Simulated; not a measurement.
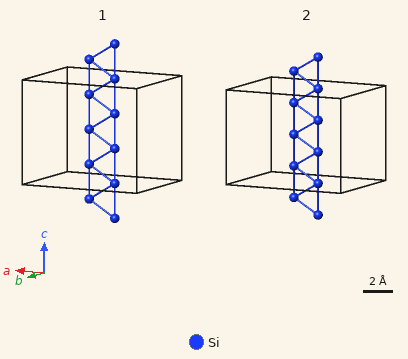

Two geometries of a wire of composition Si, drawn at one scale. One is the start of a relaxation, the other its converged end. A ball-and-stick model of the 3 repeat of the cell, with the vacuum cut short, seen from a free direction.

Method: DFT PBE, scalar-relativistic, plane waves, PAW. Set-up: plane-wave cutoff 420 eV; k-point mesh 1 × 1 × 28; occupations gaussian; smearing width 0.05 eV; collinear spin; cell relaxed at fixed a, b, alpha, beta, gamma; force threshold 0.01 eV/Å; at most 45 steps.

Which geometry has the lower energy?

Answer. Structure 1 is the relaxed one. Case: strip chain of atoms. The largest moves relative to the structure's centre, 0.062 Å, are those of Si atoms. Along the periodic axis the drawn cell goes c 6.778 → 7.490 Å (+10.5 %). Near-neighbour distances that change, for instance: Si–Si 2.259 → 2.497 Å, Si–Si 2.226 → 2.393 Å. After 11 accepted moves (15 points after the start) the energy has fallen by 0.523 eV per cell of the calculation. The largest force component goes from 3 to 0.00052 eV/Å. The line search rejected the trial steps at points 5, 11, 12 of the run, counted from 0. At 1 point the geometry stayed and the basis and grid were re-selected for the new cell (energy shift of 1.7 meV per cell of the calculation at most each time). The program noted that the starting moments weren't kept. The run took 3.3 min on 2 threads of Intel(R) Xeon(R) Processor @ 2.50GHz (Skylake/Cascade Lake) (shared host), peak memory 0.52 GiB.

Limits of the set-up: the k-point mesh may be coarse for a cell with partly filled bands.
